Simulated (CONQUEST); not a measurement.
SiO$_{2}$: converge calculation

SiO$_{2}$ (12 atoms in the cell), computed with Kohn-Sham DFT of a periodic cell, LDA, PseudoDojo NC LDA, no spin polarisation (CONQUEST 1.3).

The structure derives from an entry of the Crystallography Open Database. It belongs to a series of runs on one base structure; here: grid_cutoff = 30.

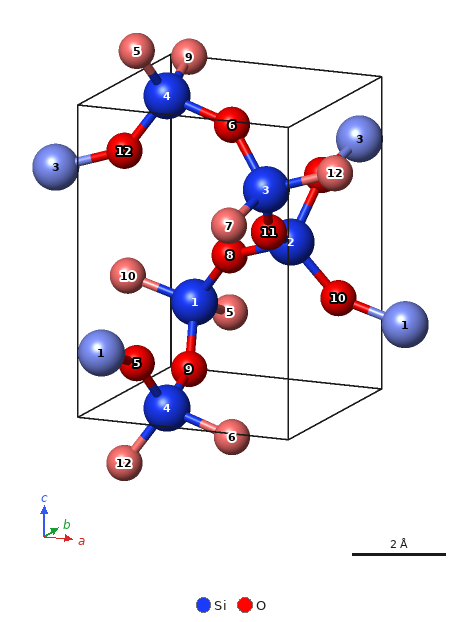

Fig. 1: The structure as given in the input (ball-and-stick view of the cell of the calculation, seen slightly off an axis; neighbours outside the cell are drawn fainter; atoms are numbered from 1 in the order of the input). Near neighbours in the crystal (not all of them lie inside the picture): Si has 4 O at 1.53 to 1.68 Å; O has 2 Si at 1.53 to 1.68 Å.

### Input
```
IO.Title SiO2
IO.Coordinates coords.dat
IO.FractionalAtomicCoords T
IO.Iprint 2
IO.Iprint_init 1
General.NumberOfSpecies 2
General.PseudopotentialType hamann
AtomMove.TypeOfRun static
AtomMove.FullStress T
Grid.GridCutoff 30
DM.SolutionMethod diagon
Diag.MPMesh T
Diag.GammaCentred T
Diag.MPMeshX 4
Diag.MPMeshY 4
Diag.MPMeshZ 3
Diag.kT 0.00183747
minE.SCTolerance 1e-6
SC.MaxIters 100
IO.AtomChargeOutput T
%block ChemicalSpeciesLabel
1 28.090 Si
2 16.000 O
%endblock
```

Hardware: 1 thread of AMD EPYC (Zen 3), 24 GiB of memory available, shared host.

Launch command:
```bash
OMP_NUM_THREADS=1 Conquest
```

### What the program printed
```
Simulation cell dimensions:     9.4146 a0 x     9.4146 a0 x    13.1582 a0

      Atomic coordinates (a0)
         Atom         X         Y         Z  Species
            1    1.8874    7.5356    3.3259        1
            2    6.6427    6.5333    6.5632        1
            3    7.5448    1.9930    9.8954        1
            4    2.7418    2.8132    0.0229        1
            5    2.2194    0.9318    2.2913        2
            6    5.7696    2.5324   12.3266        2
            7    7.1517    8.5166    8.9960        2
            8    3.7209    6.9240    5.6257        2
            9    2.4613    5.6858    0.9899        2
           10    8.4717    7.1878    4.2368        2
           11    6.9025    3.7051    7.6524        2
           12    1.0685    2.2933   10.8160        2

         Monkhorst-Pack mesh:   4 x   4 x   3 gamma-centred
        This calculation includes non-local pseudopotentials,
         with a maximum core radius of      7.64873008

    Job title: SiO2
    Job to be run: static calculation

    Ground state search:
      Support functions represented with PAO basis
      1:1 PAO to SF mapping
      Non-spin-polarised electrons
      Solving for the K matrix using diagonalisation
      Using Fermi-Dirac smearing

    Integration grid size:     24 x   24 x   36

    Integration grid spacing:  0.392 a0 x 0.392 a0 x 0.366 a0

    Number of species:  2
    --------------------------------------------------------
    |   #  mass (au)  Charge (e)  SF Rad (a0)  NSF  Label  |
    --------------------------------------------------------
    |   1     28.090       4.000        8.238   13  Si     |
    |   2     16.000       6.000        5.492   13  O      |
    --------------------------------------------------------
          SCF tolerance:                 0.00000100
          SCF iterations:               100

    LibXC version:  6. 2. 2
    Using the LDA functional Slater exchange
    Using the LDA functional Perdew & Wang

           radial cut-off to be used is taken to be max PAO cut-off radius for this species:    7.648730

           greatest ang. mom. for making density from PAOs:  2

           radial cut-off to be used is taken to be max PAO cut-off radius for this species:    4.856058

           greatest ang. mom. for making density from PAOs:  2
    Minimum blocs/proc is      324. Maximum blocs/proc is      324
    set_atom_dens: In set_atomic_density, electrons :      64.000000000000
 matrix_size & matrix_size_padH =          156         156

    Screened ion int: energy:    -111.784809510621 Ha

    new_SC_potl: Starting.  Tolerance:  0.10000E-05

    PulayMixSC: Starting Pulay mixing, A_up =  0.500 A_dn =  0.500
    PulayMixSC: Spin non-polarised calculation.
          Harris-Foulkes Energy            :      -149.856309682423415 Ha
          (TS=0 as O(N) or entropic contribution is negligible)
          DFT Total Energy                 :      -148.932209475326260 Ha
          Total number of electrons        :        63.999999999999865
    PulayMixSC: Pulay iteration     1 residual:              0.81265E-02
          Harris-Foulkes Energy            :      -149.513129886930585 Ha
          (TS=0 as O(N) or entropic contribution is negligible)
          DFT Total Energy                 :      -149.428628219626546 Ha
          Total number of electrons        :        64.000009748870397
    PulayMixSC: Pulay iteration     2 residual:              0.33462E-02
          Harris-Foulkes Energy            :      -149.480457253056727 Ha
          (TS=0 as O(N) or entropic contribution is negligible)
          DFT Total Energy                 :      -149.478516072950924 Ha
          Total number of electrons        :        64.000015676054176
    PulayMixSC: Pulay iteration     3 residual:              0.96251E-03
          Harris-Foulkes Energy            :      -149.478836054940899 Ha
          (TS=0 as O(N) or entropic contribution is negligible)
          DFT Total Energy                 :      -149.478271059123301 Ha
          Total number of electrons        :        64.000024895155661
    PulayMixSC: Pulay iteration     4 residual:              0.19235E-03
          Harris-Foulkes Energy            :      -149.478660865947120 Ha
          (TS=0 as O(N) or entropic contribution is negligible)
          DFT Total Energy                 :      -149.478648666098877 Ha
          Total number of electrons        :        64.000025688060617
    PulayMixSC: Pulay iteration     5 residual:              0.30990E-04
          Harris-Foulkes Energy            :      -149.478654962862322 Ha
          (TS=0 as O(N) or entropic contribution is negligible)
          DFT Total Energy                 :      -149.478653763501825 Ha
          Total number of electrons        :        64.000026051272684
    PulayMixSC: Pulay iteration     6 residual:              0.98588E-05
          Harris-Foulkes Energy            :      -149.478654488921052 Ha
          (TS=0 as O(N) or entropic contribution is negligible)
          DFT Total Energy                 :      -149.478654438110595 Ha
          Total number of electrons        :        64.000026215863798
    PulayMixSC: Pulay iteration     7 residual:              0.20830E-05
          Harris-Foulkes Energy            :      -149.478654474824992 Ha
          (TS=0 as O(N) or entropic contribution is negligible)
          DFT Total Energy                 :      -149.478654461963629 Ha
          Total number of electrons        :        64.000026256724809
    PulayMixSC: Pulay iteration     8 residual:              0.10477E-05
          Harris-Foulkes Energy            :      -149.478654470531723 Ha
          (TS=0 as O(N) or entropic contribution is negligible)
          DFT Total Energy                 :      -149.478654470395668 Ha
          Total number of electrons        :        64.000026280288637
    PulayMixSC: Pulay iteration     9 residual:              0.20793E-06
    PulayMixSC: Reached SCF tolerance of  0.20793E-06 after      9 iterations
      | Number of electrons      =        64.000026
      |* band energy as 2Tr[K.H] =       -37.319965431940716 Ha
      |  screened ion-ion energy =      -111.784809510621457 Ha
      |  Ha correction           =        -5.146378663606175 Ha
      |  XC correction           =         4.772496360137541 Ha
      |* Harris-Foulkes energy   =      -149.478654470531723 Ha
      |* DFT total energy        =      -149.478654470395668 Ha
      |  estimated accuracy      =        -0.000000000136055 Ha

    force: Forces on atoms (Ha/a0)
    force:  Atom   X              Y              Z
    force:     1   0.0143882030  -0.0073245534  -0.0175949791
    force:     2  -0.0122534097   0.0378827452   0.0289042611
    force:     3   0.0088365829  -0.0456261057   0.0581698432
    force:     4   0.0539909752   0.0155819579   0.0058169897
    force:     5   0.0696959133  -0.0587456728  -0.0296014957
    force:     6   0.0700726540  -0.0215975713   0.0545525231
    force:     7  -0.0893934641   0.0566694592   0.0061821020
    force:     8   0.0105543071   0.0667797965  -0.0096566223
    force:     9  -0.0882208944  -0.0025430246   0.0400512510
    force:    10   0.0269180783  -0.0844365798   0.0310340625
    force:    11   0.0386174792   0.0109011304  -0.0391638458
    force:    12   0.0589976781   0.0663082554  -0.0114476045

    force: Maximum force :        0.08939346(Ha/a0) on atom         7 in x direction
    force: Force Residual:        0.07880983 Ha/a0
    force: Total stress:          5.32991393     0.20720873    -1.60971070 GPa
                             0.20720873     2.98187264     4.24551715
                            -1.60971070     4.24551715    -2.13639029
    force: Average pressure:     -2.05846543 GPa

    force: Finished force
    get_E_and_F: Change in energy during last step of electronic optimisation:  0.42933E-08

    BIBLIOGRAPHY: Please consider citing the following references in the conquest.bib file

    CONQUEST:         Bowler2002pt, Miyazaki2004, Nakata2020
    Basis:            Bowler2019
    DM:               Bowler:2006xr
    Pseudopotentials: Hamann2013, Bowler2019
    XC references from LibXC:
      P. A. M. Dirac.,  Math. Proc. Cambridge Philos. Soc. 26, 376 (1930)
```

### File coords.dat
```
    9.4146155529     0.0000000000     0.0000000000
    0.0000000000     9.4146155529     0.0000000000
    0.0000000000     0.0000000000    13.1581630058
12
  0.2004720000   0.8004190000   0.2527610000 1 T T T
  0.7055740000   0.6939490000   0.4987940000 1 T T T
  0.8013960000   0.2116870000   0.7520340000 1 T T T
  0.2912250000   0.2988170000   0.0017400000 1 T T T
  0.2357390000   0.0989780000   0.1741370000 2 T T T
  0.6128330000   0.2689880000   0.9368020000 2 T T T
  0.7596380000   0.9046190000   0.6836820000 2 T T T
  0.3952230000   0.7354510000   0.4275440000 2 T T T
  0.2614360000   0.6039350000   0.0752320000 2 T T T
  0.8998430000   0.7634750000   0.3219930000 2 T T T
  0.7331660000   0.3935460000   0.5815740000 2 T T T
  0.1134980000   0.2435870000   0.8220000000 2 T T T
```

### Key numbers

| quantity | value |
| --- | --- |
| outcome | converged |
| space group (tolerance 0.01 Å) | P1 (1) |
| electrons treated | 64 |
| free energy | −4067.5214 eV |
| Fermi energy of the self-consistent step | −5.582 eV |
| gap on the k-point mesh | 5.69 eV |
| pressure | −2.06 GPa |
| largest force (length of the vector) | 5.452 eV/Å |
| wall time | 51 s |
| peak memory | 0.29 GiB |

### Remarks

Settings chosen away from the usual ones: grid_cutoff = 30. The settings depart from the standard set-up of this series, which can bear on the numbers.
